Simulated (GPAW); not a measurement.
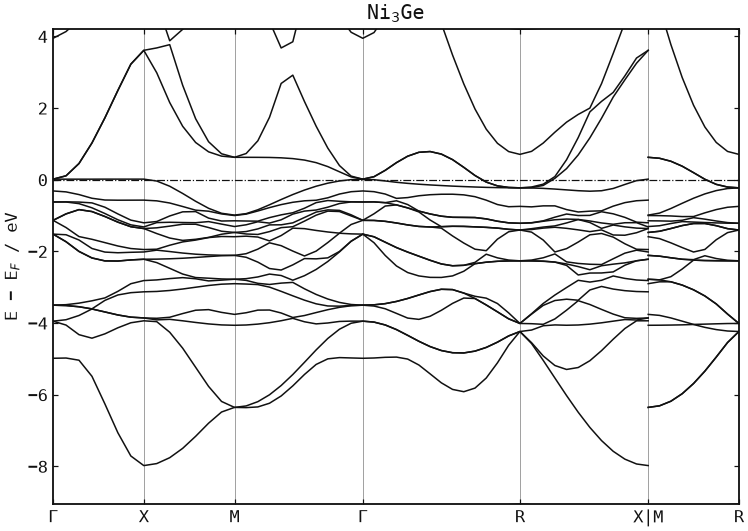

Band structure. Energies are counted from the Fermi level.

Q: Which Bravais lattice do the labels of the path belong to?

A: A simple cubic lattice: the path Γ–X–M–Γ–R–X|M–R runs through the special points of its Brillouin zone.

Calculation on Ni₃Ge, space group Pm-3m (No. 221), 4 atoms in the cell; cubic a = 3.530 Å.

Computed with GPAW: PBEsol, PAW data sets generated in the run's folder for this functional, collinear spin, ferromagnetic start that ends with little or no moment, no spin-orbit coupling, 6×6×6 k mesh, 600 eV cutoff, Fermi-Dirac smearing of 0.05 eV.

Q: Is there a gap at the Fermi level?

A: A metal: bands cross the Fermi level along this path.

The k mesh is thin for a metal, so its Fermi level is uncertain. The cell comes from a database of computed structures, and whether it is the stable form of this composition wasn't checked. Bands are joined in order of energy, so crossings between the computed points show as kinks or gaps.

The PBEsol band structure behind this (4 atoms in its input) needed 2 min on one thread of Arm Neoverse V2. The host was shared, so the time is rough.
